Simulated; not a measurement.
# SiGe (P6_3mc): a series of runs

Runs on SiGe. Level: HSE06 form with a typed share of exact exchange. Tasks: single point.

Everything below comes from runs of the program. Logs are shortened: lines on timing, memory, paths and dates and some standing lists are left out, and cuts for length are marked.

### Step 1. The structure

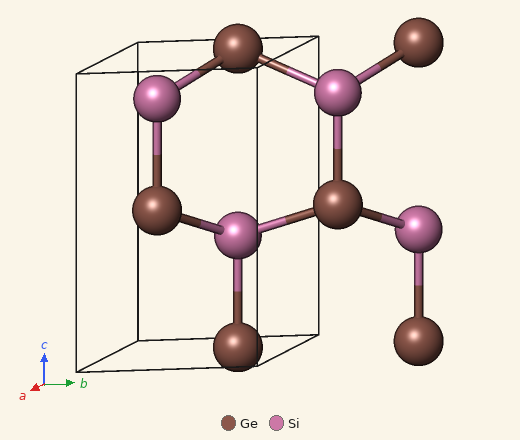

The structure, seen slightly off an axis (germanium brown, silicon pink).

The cell comes from a database or a generator and needn't be the stable form of this composition.

### Step 2. Single point, HSE06 form with a typed share of exact exchange

The input, input.yaml:

```yaml
crystal:
  lattice:
    - [3.9044512986, 0.0, 0.0]
    - [-1.9522256493, 3.3813540124, 0.0]
    - [0.0, 0.0, 6.450783]
  atoms:
    - { symbol: Ge, position: [0.3333333333, 0.6666666667, 0.000392] }
    - { symbol: Ge, position: [0.6666666667, 0.3333333333, 0.500392] }
    - { symbol: Si, position: [0.3333333333, 0.6666666667, 0.374607] }
    - { symbol: Si, position: [0.6666666667, 0.3333333333, 0.874607] }
hamiltonian:
  xc: { exchange: pbe, correlation: pbe, exx: { coeff: 0.15, omega: 0.2 } }
  pseudopotentials: { kind: paw }
kpoints:
  mp_grid: { grid: [4, 4, 2] }
scf:
  occupations: { method: fermi_dirac, width: 0.05 }
output:
  forces: true
  stress: true
  eigenvalues: true
  write_density: true
  write_potential: true
  elf: true
  volumetric_format: npy
```

Potentials or basis: built-in PAW.

Run with:

```bash
$ dft run input.yaml --threads 2 --pin off --max-ram 5632MiB --backend cpu --events-out ev --progress --plain --runs-dir out
```

Log:

```text
Warning: output.stress: scf.convergence.dr2_threshold = 1e-7 eV (the SCF's general default) is looser than the 4e-10 eV advised for a printed stress (1e-10 eV for each atom of the cell: 4). What an SCF threshold leaves in a stress goes as its square root, and in the free energy as the threshold itself, and one threshold admits the most on a small cell: of the crystals measured, under no hybrid functional and no lock of the moments, on runs that ended without the residual-converged pass, on stresses that held no estimate of that error, the worst erred by over 100 MPa in a component at 1e-7 eV an atom and by under 5 at 1e-10. Set scf.convergence.dr2_threshold to 4e-10 eV or tighter. The threshold is an SCF's pass mark: one that does not reach it within its budget of iterations ends unconverged, or closes short of it on a stop that the run arms, and scf.convergence.dr2_threshold's page says what that costs each kind of run
Warning: output.stress: scf.exx.energy_threshold = 1e-6 eV is looser than the 4e-8 eV advised for a stress under a hybrid functional (1e-8 eV for each atom of the cell: 4). Every SCF of the exchange loop can meet its threshold on dr2 while the loop round them stops early: no threshold on dr2 bounds what that leaves in the stress. Set scf.exx.energy_threshold to 4e-8 eV or tighter. The threshold is the loop's pass mark: a loop that does not reach it within its budget of cycles ends unconverged, and scf.exx.energy_threshold's page has the law
Warning: RAYON_NUM_THREADS=2 ignored (pool sized by the plan → 2); use --threads N
Engine: dft, x86_64-unknown-linux-gnu
Pseudopotentials: kind: paw
Pseudopotential: Ge, paw, valence charge 14, recommended cutoff 420 eV (normal), Ge.paw
Pseudopotential: Si, paw, valence charge 4, recommended cutoff 420 eV (normal), Si.paw
Functional definition: unnamed
  parameter a_1 = 0.15
  parameter omega_1 = 0.2/angstrom
  exchange = pbe_x + (-a_1)*pbe_x_sr(omega_1) + a_1*exact_x_sr(omega_1)
  correlation = pbe_c
Crystal: 4 atoms, lattice volume = 85.165 Å³
Basis set: ecut = 420 eV, 1689 PW (Γ), exchange–correlation on 54×54×90 points (8 copies of the dense FFT grid, shifted against one another)
Bands: 22, of which v1, the nominal top of the filled ones, is band 18 counted from 1 (17 counted from 0)
Symmetry: 12 space group operations
Space group: P63mc (ITA 186), of the structure as read, at distance tolerance 4.4e-5 Å
k-points: 8 of 32
Non-local potential: Ge, projectors of the file, l = 0: 2, l = 1: 2, l = 2: 3, l = 3: 1
Non-local potential: Si, projectors of the file, l = 0: 2, l = 1: 2, l = 2: 2
PAW form: soft (Blöchl's): semilocal exchange-correlation on the pseudo side does not see the compensation charge
PAW frozen core: Ge, regenerated for the run's functional, and the local potential with it (the file was generated under x = pbe(κ = 0.804, μ = 0.2195149727645171), c = pbe(β = 0.06672455060314922))
PAW frozen core: Si, regenerated for the run's functional, and the local potential with it (the file was generated under x = pbe(κ = 0.804, μ = 0.2195149727645171), c = pbe(β = 0.06672455060314922))
PAW one-centre angular grid: Ge, 590 points (default); XC on 64 Gauss nodes
PAW one-centre angular grid: Si, 110 points (default); XC on 64 Gauss nodes
Initial density: superposition of atomic densities (neutral atoms: chi_scale 0, normalization atom), corrected by the library's trained network
Initial wavefunctions: pseudopotential atomic-orbital guess
Functional: x = pbe(κ = 0.804, μ = 0.2195149727645171), c = pbe(β = 0.06672455060314922), warm-up for x = pbe(κ = 0.804, μ = 0.2195149727645171) + 0.15 (exact − pbe) at short range (hse, ω = 0.2 Å⁻¹), c = pbe(β = 0.06672455060314922)
SCF iter   1: F=—  HF=-9861.212262 eV  |F-HF|=—  |Δ(HF+E_count)|=         —  Δρ=2.30e-3  dr2=3.64e-3  ethr=1.77e-3  ⟨swp⟩=7.5  Hψ=751  notcnv=0
preconditioner: auto → none  [insulator: Δε(μ)=0.449 eV  Ē_g=8.098 eV  σ=0.050 eV  W_gap=0.98  n_scr=22 (ndim 8)  ℏωp=16.1 eV  f_vac=0.013  D(μ)=0.07/eV (n_scr^D=0)]
SCF iter   2: F=—  HF=-9861.212667 eV  |F-HF|=—  |Δ(HF+E_count)|=   4.05e-4  Δρ=1.05e-3  dr2=7.13e-4  ethr=1.01e-5  ⟨swp⟩=4.1  Hψ=489  notcnv=0  defer=4
iter 3 solved again at ethr=5.47e-8 eV; its pass at ethr=1.98e-6 eV (dr2=1.97e-5 eV) is discarded
SCF iter   3: F=—  HF=-9861.212829 eV  |F-HF|=—  |Δ(HF+E_count)|=   1.62e-4  Δρ=1.38e-4  dr2=2.05e-5  ethr=5.47e-8  ⟨swp⟩=3.6  Hψ=810  notcnv=0
SCF iter   4: F=-9861.212828 eV  HF=-9861.212827 eV  |F-HF|=2.38e-7  |Δ(HF+E_count)|=   2.13e-6  Δρ=4.59e-5  dr2=1.82e-6  ethr=5.47e-8  ⟨swp⟩=3.8  Hψ=481  notcnv=0
SCF 1 stopped early in 4 iterations: F = -9861.212828 eV  dr2 = 1.82e-6
Initial density: handed on by an earlier stage of this run
Initial wavefunctions: those handed on with the density
Functional: x = pbe(κ = 0.804, μ = 0.2195149727645171) + 0.15 (exact − pbe) at short range (hse, ω = 0.2 Å⁻¹), c = pbe(β = 0.06672455060314922)
Exchange kernel: α = 0.1500, screened, ω = 0.2000 Å⁻¹, Wigner–Seitz truncation, v(0) = 1091.7740 eV·Å³, q-mesh 4×4×2, nearest image of the exchange supercell L = 12.90 Å, pair-density grid 20×20×30, without the augmentation charges, whose exchange is taken in its separable form by FFT convolution over the k-point mesh (sized by the pseudopotential files, 24×24×45 at the most), smooth part of the exact exchange by density-matrix convolution
Frozen-core exchange: fock
SCF iter   1: F=—  HF=-9862.860520 eV  |F-HF|=—  |Δ(HF+E_count)|=         —  Δρ=5.77e-3  dr2=1.13e-2  ethr=5.06e-8  ⟨swp⟩=10.2  Hψ=1041  notcnv=0
preconditioner: auto → none  [insulator: Δε(μ)=0.775 eV  Ē_g=8.844 eV  σ=0.050 eV  W_gap=1.00  n_scr=22 (ndim 8)  ℏωp=16.1 eV  f_vac=0.018  D(μ)=0.00/eV (n_scr^D=0)]
SCF iter   2: F=—  HF=-9862.852500 eV  |F-HF|=—  |Δ(HF+E_count)|=   8.02e-3  Δρ=1.63e-3  dr2=2.17e-3  ethr=5.06e-8  ⟨swp⟩=5.1  Hψ=770  notcnv=0
SCF iter   3: F=—  HF=-9862.852193 eV  |F-HF|=—  |Δ(HF+E_count)|=   3.07e-4  Δρ=9.11e-4  dr2=3.81e-4  ethr=5.06e-8  ⟨swp⟩=4.5  Hψ=625  notcnv=0
SCF iter   4: F=—  HF=-9862.854987 eV  |F-HF|=—  |Δ(HF+E_count)|=   2.79e-3  Δρ=6.21e-4  dr2=1.24e-4  ethr=5.06e-8  ⟨swp⟩=5.0  Hψ=662  notcnv=0
SCF iter   5: F=—  HF=-9862.854948 eV  |F-HF|=—  |Δ(HF+E_count)|=   3.96e-5  Δρ=1.43e-4  dr2=7.49e-6  ethr=5.06e-8  ⟨swp⟩=3.2  Hψ=473  notcnv=0
SCF iter   6: F=—  HF=-9862.854946 eV  |F-HF|=—  |Δ(HF+E_count)|=   1.52e-6  Δρ=2.64e-5  dr2=2.01e-6  ethr=1.57e-8  ⟨swp⟩=3.0  Hψ=379  notcnv=0
SCF iter   7: F=-9862.854969 eV  HF=-9862.854969 eV  |F-HF|=3.13e-7  |Δ(HF+E_count)|=   2.34e-5  Δρ=3.01e-5  dr2=5.62e-7  ethr=5.96e-10  ⟨swp⟩=5.0  Hψ=629  notcnv=0
SCF 2 stopped early in 7 iterations: F = -9862.854969 eV  dr2 = 5.62e-7
  Residual-converged pass: ⟨swp⟩=2.9  Hψ=349  notcnv=0  max |occ|·‖R‖ = 6.3e-6 eV (tolerance 6.7e-6 eV)  dr2=5.61e-7  dr2_onsite=3.71e-8  max |Δocc| = 9.7e-14
hybrid outer 1: dexx = +3.225e-3 eV, tail = 8.65e-6 eV
Exchange kernel: α = 0.1500, screened, ω = 0.2000 Å⁻¹, Wigner–Seitz truncation, v(0) = 1091.7740 eV·Å³, q-mesh 4×4×2, nearest image of the exchange supercell L = 12.90 Å, pair-density grid 20×20×30, without the augmentation charges, whose exchange is taken in its separable form by FFT convolution over the k-point mesh (sized by the pseudopotential files, 24×24×45 at the most), smooth part of the exact exchange by density-matrix convolution
Frozen-core exchange: fock
SCF iter   1: F=—  HF=-9862.855054 eV  |F-HF|=—  |Δ(HF+E_count)|=         —  Δρ=2.31e-5  dr2=1.93e-7  ethr=1.20e-7  ⟨swp⟩=4.6  Hψ=388  notcnv=0
preconditioner: auto → none  [insulator: Δε(μ)=0.789 eV  Ē_g=8.849 eV  σ=0.050 eV  W_gap=1.00  n_scr=22 (ndim 8)  ℏωp=16.1 eV  f_vac=0.018  D(μ)=0.00/eV (n_scr^D=0)]
SCF iter   2: F=—  HF=-9862.855054 eV  |F-HF|=—  |Δ(HF+E_count)|=   8.42e-8  Δρ=3.33e-6  dr2=1.71e-8  ethr=5.03e-10  ⟨swp⟩=4.1  Hψ=584  notcnv=0
SCF iter   3: F=—  HF=-9862.855054 eV  |F-HF|=—  |Δ(HF+E_count)|=   3.64e-8  Δρ=1.44e-6  dr2=1.59e-9  ethr=1.69e-11  ⟨swp⟩=4.2  Hψ=553  notcnv=0  defer=2
SCF iter   4: F=-9862.855054 eV  HF=-9862.855054 eV  |F-HF|=1.24e-9  |Δ(HF+E_count)|=   4.15e-9  Δρ=7.30e-7  dr2=2.04e-10  ethr=2.03e-12  ⟨swp⟩=3.5  Hψ=389  notcnv=0  defer=2
SCF 3 converged in 4 iterations: F = -9862.855054 eV  dr2 = 2.04e-10
  Residual-converged pass: ⟨swp⟩=3.0  Hψ=409  notcnv=0  max |occ|·‖R‖ = 5.9e-7 eV (tolerance 6.3e-7 eV)  dr2=1.95e-10  dr2_onsite=1.41e-9  max |Δocc| = 2.2e-14
hybrid outer 2: dexx = +5.296e-8 eV, tail = 3.97e-9 eV, Δε = 1.10e-3 eV (about 4.07e-5 eV left of the loop's levels), ΔF = 1.18e-4 eV/Å (tail 1.55e-4)
hybrid SCF converged: 2 outer / 11 inner (+4 warm-up), last move |dexx| = 5.30e-8 eV, tail = 3.97e-9 eV
Stability not checked: this state was not tested for a lower state beside it, because the functional holds exact exchange (a hybrid, or Hartree-Fock), whose exchange loop this test does not read (fock_operator; see scf.lower_state_search)
Free energy (F): -9862.855054 eV
Frozen-core exchange: fock
Harris-Foulkes:  -9862.855054 eV  (|F-HF|=1.24e-9)
Internal energy: -9862.855000 eV  (E = F + TS)
E sigma→0 (E₀):  -9862.855027 eV
Entropy (-TS):   -0.000053 eV (-0.013 meV/atom)
Fermi energy:    7.899651 eV
--- Per-component energies (eV) ---
  E_band       = -350.987632
  E_kinetic    = 303.274577
  E_local      = -5305.774862  (includes V_loc(G=0)·N_el)
  E_nonlocal   = 890.621580
  E_hartree    = 2335.796048
  E_xc         = -231.375830
  E_vxc        = -197.110143  (∫ρ·V_xc dr)
  E_exx        = -72.371307  (= α·E_x^exact, valence–valence)
  E_paw        = -5026.456215  (= ΣΔE_a)
  E_vpaw       = -568.848046  (= ΣTr[D̂ρ^β])
  E_aug_tail   = 0.000662  (compensation charges beyond the density's cutoff)
  E_ewald      = -2756.068646
  E_core_change = -0.501008  (= ΣΔE_core)
  E_smearing   = -0.000053  (= −TS)
  E_closure    = -0.000000  (closes the sum)
  Σ components = -9862.855054   (vs F -9862.855054, Δ=0.00e0)
--- Forces (eV/Å), atoms counted from 1 ---
  atom   1  Ge     0.00000000     0.00000000    -0.03023532
  atom   2  Ge     0.00000000    -0.00000000    -0.03023532
  atom   3  Si     0.00000000     0.00000000     0.03024250
  atom   4  Si     0.00000000    -0.00000000     0.03024250
  max |Σ_I F_I| component: 1.44e-5 eV/Å
--- Stress (GPa, compression-positive) ---
        1.808900       0.000000       0.000000
       -0.000000       1.808900       0.000000
        0.000000       0.000000       0.245187
  P = ⅓ Tr σ = 1.2877 GPa (12.877 kbar)
--- Band table (eV; the first three rows and the last of 8) ---
  k-point 0: bands = ["-18.8871", "-18.8870", "-18.8758", "-18.8758", "-18.8720", "-18.8720", "-18.8505", "-18.8505", "-18.8479", "-18.8479", "-5.8974", "-3.6018", "-0.3808", "5.8520", "5.8520", "7.2251", "7.5171", "7.5171", "8.3849", "9.5501", "9.9984", "9.9984"]
  k-point 1: bands = ["-18.8871", "-18.8871", "-18.8740", "-18.8740", "-18.8740", "-18.8740", "-18.8491", "-18.8491", "-18.8491", "-18.8491", "-5.0875", "-5.0875", "2.7652", "2.7652", "6.5072", "6.5072", "6.5072", "6.5072", "9.2100", "9.2100", "11.0847", "11.0847"]
  k-point 2: bands = ["-18.8861", "-18.8844", "-18.8771", "-18.8744", "-18.8724", "-18.8695", "-18.8511", "-18.8489", "-18.8481", "-18.8457", "-5.1626", "-2.8594", "-0.3067", "2.7998", "3.7736", "4.8407", "6.0689", "6.5546", "8.8562", "10.4028", "11.0622", "11.2484"]
  k-point 7: bands = ["-18.8844", "-18.8844", "-18.8737", "-18.8737", "-18.8711", "-18.8711", "-18.8493", "-18.8493", "-18.8459", "-18.8459", "-3.1026", "-3.1026", "-0.0120", "-0.0120", "3.4057", "3.4057", "5.0577", "5.0577", "9.5847", "9.5847", "12.1664", "12.1664"]
```

It took 30 s on 2 threads of Intel Xeon at 2.70GHz, shared host; peak memory 0.85 GiB.

Results:

```
Free energy            : -9862.8551 eV
Pressure               : 1.3 GPa
Largest force          : 0.030 eV/Å
Band gap on the k mesh : 0.79 eV, indirect (least direct gap 0.87 eV)
```

Forces on the atoms (eV/Å):
```
Ge   0.000  0.000 -0.030
Ge   0.000  0.000 -0.030
Si   0.000  0.000  0.030
Si   0.000  0.000  0.030
```

Levels at points of the mesh, in eV from the valence-band top:
| k point | band 15 | band 16 | band 17 | band 18 | band 19 | band 20 | band 21 | band 22 |
| --- | --- | --- | --- | --- | --- | --- | --- | --- |
| (0.00, 0.00, 0.00) | -1.67 | -0.29 | 0.00 | 0.00 | 0.87 | 2.03 | 2.48 | 2.48 |
| (0.00, 0.00, -0.50) | -1.01 | -1.01 | -1.01 | -1.01 | 1.69 | 1.69 | 3.57 | 3.57 |
| (0.00, -0.50, 0.00) | -4.98 | -3.34 | -3.09 | -1.61 | 0.79 | 2.47 | 3.68 | 3.81 |
| (0.00, -0.50, -0.50) | -2.69 | -2.69 | -2.64 | -2.64 | 1.06 | 1.06 | 2.23 | 2.23 |

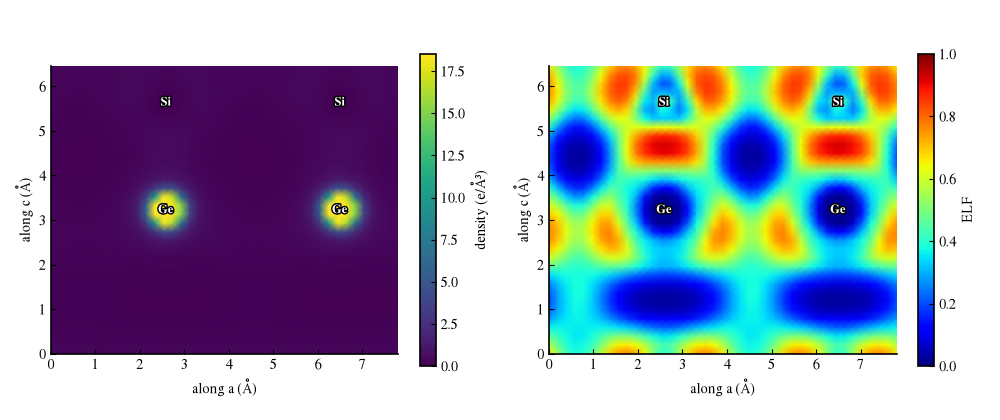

Density (left) and ELF (right) in the ac plane at y = 0.333 (fractional), which holds Ge and Si. Only atoms in the plane are labelled; the density scale stops at 18.52 e/Å³. Both are smooth PAW fields of the valence electrons: close to the nuclei they are not physical.

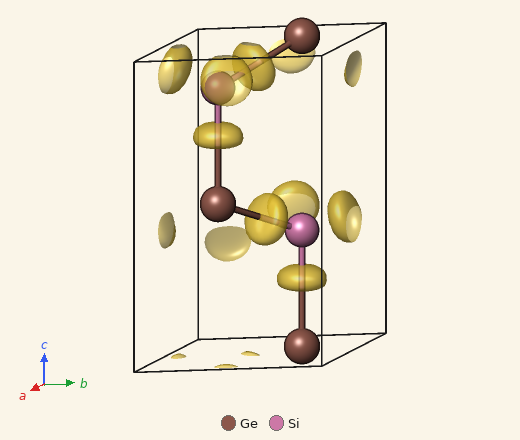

Surface of ELF = 0.85, just under the lower of the main maxima, in one cell; it is cut at the cell's faces.

Maxima of ELF: 0.94 on the Si–Ge line, 1.0 Å from Si.

Caveat: the k mesh is coarse (spacing up to 0.49 Å⁻¹), so the values aren't converged, least of all with exact exchange; the thresholds are loose for stress. A k mesh can miss the band edges.

### Step 3. Single point, HSE06 form with a typed share of exact exchange

input.yaml, as its differences from that of step 2:

```diff
@@ -11,3 +11,3 @@
 hamiltonian:
-  xc: { exchange: pbe, correlation: pbe, exx: { coeff: 0.15, omega: 0.2 } }
+  xc: { exchange: pbe, correlation: pbe, exx: { coeff: 0.2, omega: 0.2 } }
   pseudopotentials: { kind: paw }
@@ -21,5 +21 @@
   eigenvalues: true
-  write_density: true
-  write_potential: true
-  elf: true
-  volumetric_format: npy
```

Potentials or basis: built-in PAW.

Run with:

```bash
$ dft run input.yaml --threads 2 --pin off --max-ram 5632MiB --backend cpu --events-out ev --progress --plain --runs-dir out
```

It took 32 s on 2 threads of Intel Xeon at 2.70GHz, shared host; peak memory 0.84 GiB.

It converged, with:

* Free energy: -9863.4216 eV
* Pressure: 0.9 GPa
* Largest force: 0.032 eV/Å
* Band gap on the k mesh: 0.91 eV, indirect (least direct gap 1.01 eV)

Forces on the atoms (eV/Å):
```
Ge   0.000  0.000 -0.032
Ge   0.000  0.000 -0.032
Si   0.000  0.000  0.032
Si   0.000  0.000  0.032
```

Stress tensor (GPa, compression positive):
```
 1.41  0.00  0.00
 0.00  1.41  0.00
 0.00  0.00 -0.13
```

Levels at points of the mesh, in eV from the valence-band top:
```
             k point  band 14  band 15  band 16  band 17  band 18  band 19  band 20  band 21  band 22
  (0.00, 0.00, 0.00)    -1.69    -1.69    -0.29     0.00     0.00     1.01     2.22     2.63     2.63
 (0.00, 0.00, -0.50)    -4.82    -1.03    -1.03    -1.03    -1.03     1.85     1.85     3.73     3.73
 (0.00, -0.50, 0.00)    -6.87    -5.06    -3.40    -3.13    -1.63     0.91     2.63     3.81     3.97
(0.00, -0.50, -0.50)    -8.18    -2.73    -2.73    -2.69    -2.69     1.19     1.19     2.36     2.36
```

Caveat: the k mesh is coarse (spacing up to 0.49 Å⁻¹), so the values aren't converged, least of all with exact exchange; the thresholds are loose for stress.
